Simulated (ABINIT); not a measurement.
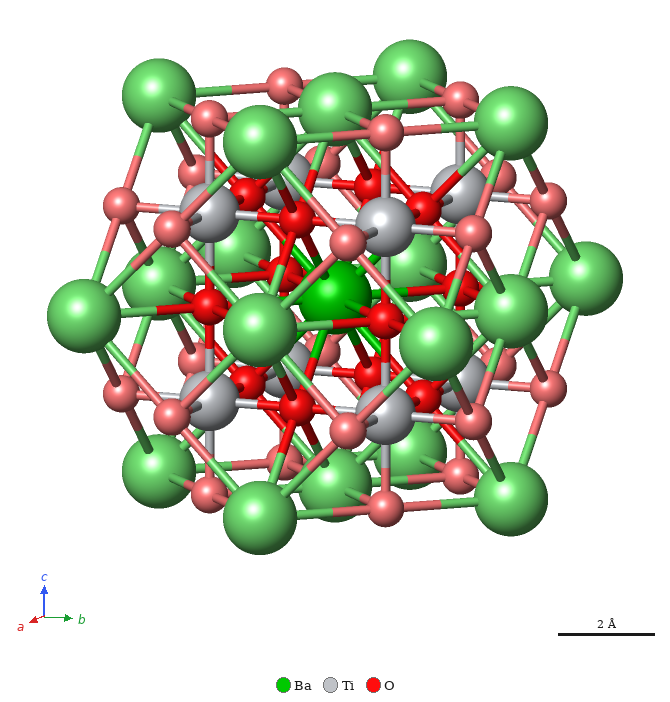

Fig. 1: The structure as given in the input (ball-and-stick view of the cell of the calculation, seen slightly off an axis; neighbours outside the cell are drawn fainter).

Run report: BaTiO₃, dielectric calculation (part 1 of 3)

- system: BaTiO₃ (Pm-3m, 5 atoms in the cell)
- method: Kohn-Sham DFT of a periodic cell, PBEsol, PseudoDojo NC SR PBEsol v0.4 stringent, no spin polarisation (ABINIT 10.8.3)

The structure derives from an entry of the Crystallography Open Database.

## Output
```
.Version 10.8.3 of ABINIT
 DATASET    1 : space group Pm -3 m (#221); Bravais cP (primitive cubic)
================================================================================
 Values of the parameters that define the memory need for DATASET  1.
     intxc =       0    ionmov =       0      iscf =       7    lmnmax =       6
     lnmax =       6     mgfft =      48  mpssoang =       3    mqgrid =    3001
     natom =       5  nloc_mem =       1    nspden =       1   nspinor =       1
    nsppol =       1      nsym =      48    n1xccc =    2501    ntypat =       3
    occopt =       1   xclevel =       2
       mpw =        5686          nfft =      110592          nkpt =           4
================================================================================
================================================================================

 DATASET    2 : space group Pm -3 m (#221); Bravais cP (primitive cubic)
================================================================================
 Values of the parameters that define the memory need for DATASET  2 (RF).
     intxc =       0      iscf =      -3    lmnmax =       6     lnmax =       6
     mgfft =      48  mpssoang =       3    mqgrid =    3001     natom =       5
  nloc_mem =       1    nspden =       1   nspinor =       1    nsppol =       1
      nsym =      48    n1xccc =    2501    ntypat =       3    occopt =       1
   xclevel =       2
      nfft =      110592          nkpt =          32
================================================================================
================================================================================

 DATASET    3 : space group Pm -3 m (#221); Bravais cP (primitive cubic)
================================================================================
 Values of the parameters that define the memory need for DATASET  3 (RF).
     intxc =       0      iscf =       7    lmnmax =       6     lnmax =       6
     mgfft =      48  mpssoang =       3    mqgrid =    3001     natom =       5
  nloc_mem =       1    nspden =       1   nspinor =       1    nsppol =       1
      nsym =      48    n1xccc =    2501    ntypat =       3    occopt =       1
   xclevel =       2
      nfft =      110592          nkpt =          32
================================================================================
================================================================================

--------------------------------------------------------------------------------
------------- Echo of variables that govern the present computation ------------
--------------------------------------------------------------------------------
 -outvars: echo values of preprocessed input variables --------
            acell      1.8897261259E+00  1.8897261259E+00  1.8897261259E+00 Bohr
              amu      1.37327000E+02  4.78800000E+01  1.59994000E+01
           diemac      6.00000000E+00
             ecut      4.20000000E+01 Hartree
           getddk1          0
           getddk2          0
           getddk3          2
           getwfk1          0
           getwfk2          1
           getwfk3          1
             iscf1          7
             iscf2         -3
             iscf3          7
              ixc     -116133
           jdtset        1    2    3
           kptopt1          1
           kptopt2          2
           kptopt3          2
         kptrlatt        4    0    0      0    4    0      0    0    4
          kptrlen      3.02809714E+01
            natom           5
            nband1         20
            nband2         20
            nband3         20
           ndtset           3
            ngfft          48      48      48
             nkpt1          4
             nkpt2         32
             nkpt3         32
             nqpt1          0
             nqpt2          1
             nqpt3          1
            nstep          80
             nsym          48
           ntypat           3
        optdriver1          0
        optdriver2          1
        optdriver3          1
           prtden           0
        prtebands           0
           prteig           0
            prtwf1          1
            prtwf2          1
            prtwf3          0
           rfelfd1          0
           rfelfd2          2
           rfelfd3          3
            rprim      4.0060000000E+00  0.0000000000E+00  0.0000000000E+00
                       0.0000000000E+00  4.0060000000E+00  0.0000000000E+00
                       0.0000000000E+00  0.0000000000E+00  4.0060000000E+00
           shiftk      5.00000000E-01  5.00000000E-01  5.00000000E-01
          spgroup         221
           tolvrs1     1.00000000E-15
           tolvrs2     0.00000000E+00
           tolvrs3     1.00000000E-10
           tolwfr1     0.00000000E+00
           tolwfr2     1.00000000E-18
           tolwfr3     0.00000000E+00
            typat      1  2  3  3  3
           xangst      2.0030000000E+00  2.0030000000E+00  2.0030000000E+00
                       0.0000000000E+00  0.0000000000E+00  0.0000000000E+00
                       0.0000000000E+00  0.0000000000E+00  2.0030000000E+00
                       0.0000000000E+00  2.0030000000E+00  0.0000000000E+00
                       2.0030000000E+00  0.0000000000E+00  0.0000000000E+00
            xcart      3.7851214302E+00  3.7851214302E+00  3.7851214302E+00
                       0.0000000000E+00  0.0000000000E+00  0.0000000000E+00
                       0.0000000000E+00  0.0000000000E+00  3.7851214302E+00
                       0.0000000000E+00  3.7851214302E+00  0.0000000000E+00
                       3.7851214302E+00  0.0000000000E+00  0.0000000000E+00
             xred      5.0000000000E-01  5.0000000000E-01  5.0000000000E-01
                       0.0000000000E+00  0.0000000000E+00  0.0000000000E+00
                       0.0000000000E+00  0.0000000000E+00  5.0000000000E-01
                       0.0000000000E+00  5.0000000000E-01  0.0000000000E+00
                       5.0000000000E-01  0.0000000000E+00  0.0000000000E+00
            znucl       56.00000   22.00000    8.00000

================================================================================

 chkinp: Checking input parameters for consistency, jdtset=   1.

 chkinp: Checking input parameters for consistency, jdtset=   2.

 chkinp: Checking input parameters for consistency, jdtset=   3.

================================================================================
== DATASET  1 ==================================================================

--- !DatasetInfo
iteration_state: {dtset: 1, }
dimensions: {natom: 5, nkpt: 4, mband: 20, nsppol: 1, nspinor: 1, nspden: 1, mpw: 5686, }
cutoff_energies: {ecut:  42.0, pawecutdg:  -1.0, }
electrons: {nelect:   4.00000000E+01, charge:   0.00000000E+00, occopt:   1.00000000E+00, tsmear:   1.00000000E-02, }
meta: {optdriver: 0, ionmov: 0, optcell: 0, iscf: 7, paral_kgb: 0, }
...

 Real(R)+Recip(G) space primitive vectors, cartesian coordinates (Bohr,Bohr^-1):
 R(1)=  7.5702429  0.0000000  0.0000000  G(1)=  0.1320962  0.0000000  0.0000000
 R(2)=  0.0000000  7.5702429  0.0000000  G(2)=  0.0000000  0.1320962  0.0000000
 R(3)=  0.0000000  0.0000000  7.5702429  G(3)=  0.0000000  0.0000000  0.1320962
 Unit cell volume ucvol=  4.3383985E+02 bohr^3
 Angles (23,13,12)=  9.00000000E+01  9.00000000E+01  9.00000000E+01 degrees

 getcut: wavevector=  0.0000  0.0000  0.0000  ngfft=  48  48  48
         ecut(hartree)=     42.000   => boxcut(ratio)=   2.17341

--- Pseudopotential description ------------------------------------------------
- pspini: atom type   1  psp file is ./Ba.upf
  56.00000  10.00000  180301                  znucl, zion, pspdat
12 -116133 2 -1 1936                          pspcod,pspxc,lmax,lloc,mmax
     nproj     2     2     2

- pspini: atom type   2  psp file is ./Ti.upf
  22.00000  12.00000  180301                  znucl, zion, pspdat
12 -116133 2 -1 1586                          pspcod,pspxc,lmax,lloc,mmax
     nproj     2     2     2

- pspini: atom type   3  psp file is ./O.upf
   8.00000   6.00000  180301                  znucl, zion, pspdat
12 -116133 2 -1 936                           pspcod,pspxc,lmax,lloc,mmax
     nproj     2     2     1

   2.23798564E+03                                ecore*ucvol(ha*bohr**3)
--------------------------------------------------------------------------------

================================================================================

--- !BeginCycle
iteration_state: {dtset: 1, }
solver: {iscf: 7, nstep: 80, nline: 4, wfoptalg: 0, }
tolerances: {tolvrs: 1.00E-15, }
...

     iter   Etot(hartree)      deltaE(h)  residm     vres2
 ETOT  1  -136.68460346946    -1.367E+02 2.028E-01 1.882E+03
 ETOT  2  -131.60934613383     5.075E+00 2.926E-02 2.562E+04
 ETOT  3  -137.15238716294    -5.543E+00 4.748E-02 3.889E+02
 ETOT  4  -137.18045556945    -2.807E-02 5.442E-03 2.882E+02
 ETOT  5  -137.23253670773    -5.208E-02 6.315E-04 5.473E+01
 ETOT  6  -137.23550108347    -2.964E-03 1.575E-04 2.649E+01
 ETOT  7  -137.24036514902    -4.864E-03 7.736E-05 1.077E+00
 ETOT  8  -137.24067755741    -3.124E-04 3.556E-06 1.225E-01
 ETOT  9  -137.24070029091    -2.273E-05 2.360E-06 2.719E-02
 ETOT 10  -137.24070715725    -6.866E-06 3.099E-07 3.595E-03
 ETOT 11  -137.24070758646    -4.292E-07 1.379E-07 1.864E-03
 ETOT 12  -137.24070774781    -1.613E-07 3.524E-08 3.554E-04
 ETOT 13  -137.24070780930    -6.149E-08 9.279E-09 6.348E-05
 ETOT 14  -137.24070781777    -8.469E-09 3.573E-09 8.741E-06
 ETOT 15  -137.24070781963    -1.860E-09 9.837E-10 8.794E-06
 ETOT 16  -137.24070782099    -1.368E-09 4.333E-10 5.489E-07
 ETOT 17  -137.24070782110    -1.078E-10 1.043E-10 2.610E-07
 ETOT 18  -137.24070782116    -6.267E-11 4.175E-11 1.223E-07
 ETOT 19  -137.24070782120    -3.729E-11 9.935E-12 2.676E-08
 ETOT 20  -137.24070782120    -3.126E-13 3.044E-12 2.487E-09
 ETOT 21  -137.24070782120    -2.075E-12 7.741E-13 8.743E-10
 ETOT 22  -137.24070782120     3.411E-13 3.627E-13 1.403E-10
 ETOT 23  -137.24070782120    -1.904E-12 9.508E-14 1.315E-10
 ETOT 24  -137.24070782121    -1.904E-12 3.697E-14 3.418E-11
 ETOT 25  -137.24070782120     3.325E-12 1.011E-14 1.151E-11
 ETOT 26  -137.24070782120    -1.364E-12 3.851E-15 2.642E-12
 ETOT 27  -137.24070782120     1.563E-12 1.082E-15 5.284E-13
 ETOT 28  -137.24070782121    -6.366E-12 4.074E-16 6.240E-13
 ETOT 29  -137.24070782121     2.785E-12 1.187E-16 3.568E-13
 ETOT 30  -137.24070782120     6.310E-12 4.421E-17 1.184E-13
 ETOT 31  -137.24070782121    -1.145E-11 1.304E-17 8.021E-14
 ETOT 32  -137.24070782120     6.850E-12 5.004E-18 7.442E-15
 ETOT 33  -137.24070782120     1.961E-12 1.498E-18 3.653E-16

 At SCF step   33       vres2   =  3.65E-16 < tolvrs=  1.00E-15 =>converged.

 Cartesian components of stress tensor (hartree/bohr^3)
  sigma(1 1)=  1.49671352E-04  sigma(3 2)=  0.00000000E+00
  sigma(2 2)=  1.49671352E-04  sigma(3 1)=  0.00000000E+00
  sigma(3 3)=  1.49671352E-04  sigma(2 1)=  0.00000000E+00

--- !ResultsGS
iteration_state: {dtset: 1, }
comment   : Summary of ground state results
lattice_vectors:
- [  7.5702429,   0.0000000,   0.0000000, ]
- [  0.0000000,   7.5702429,   0.0000000, ]
- [  0.0000000,   0.0000000,   7.5702429, ]
lattice_lengths: [   7.57024,    7.57024,    7.57024, ]
lattice_angles: [ 90.000,  90.000,  90.000, ] # degrees, (23, 13, 12)
lattice_volume:   4.3383985E+02
convergence: {deltae:  1.961E-12, res2:  3.653E-16, residm:  1.498E-18, diffor: null, }
etotal    :  -1.37240708E+02
entropy   :   0.00000000E+00
fermie    :   2.39904299E-01
cartesian_stress_tensor: # hartree/bohr^3
- [  1.49671352E-04,   0.00000000E+00,   0.00000000E+00, ]
- [  0.00000000E+00,   1.49671352E-04,   0.00000000E+00, ]
- [  0.00000000E+00,   0.00000000E+00,   1.49671352E-04, ]
pressure_GPa:  -4.4035E+00
xred      :
- [  5.0000E-01,   5.0000E-01,   5.0000E-01, Ba]
- [  0.0000E+00,   0.0000E+00,   0.0000E+00, Ti]
- [  0.0000E+00,   0.0000E+00,   5.0000E-01,  O]
- [  0.0000E+00,   5.0000E-01,   0.0000E+00,  O]
- [  5.0000E-01,   0.0000E+00,   0.0000E+00,  O]
cartesian_forces: # hartree/bohr
- [ -0.00000000E+00,  -0.00000000E+00,  -0.00000000E+00, ]
- [ -0.00000000E+00,  -0.00000000E+00,  -0.00000000E+00, ]
- [ -0.00000000E+00,  -0.00000000E+00,  -0.00000000E+00, ]
- [ -0.00000000E+00,  -0.00000000E+00,  -0.00000000E+00, ]
- [ -0.00000000E+00,  -0.00000000E+00,  -0.00000000E+00, ]
force_length_stats: {min:   0.00000000E+00, max:   0.00000000E+00, mean:   0.00000000E+00, }
...
```

The ABINIT run behind this (5 atoms in its input) took 21 min of wall time on one thread of Arm Neoverse V1. The host was shared, so the time is rough.
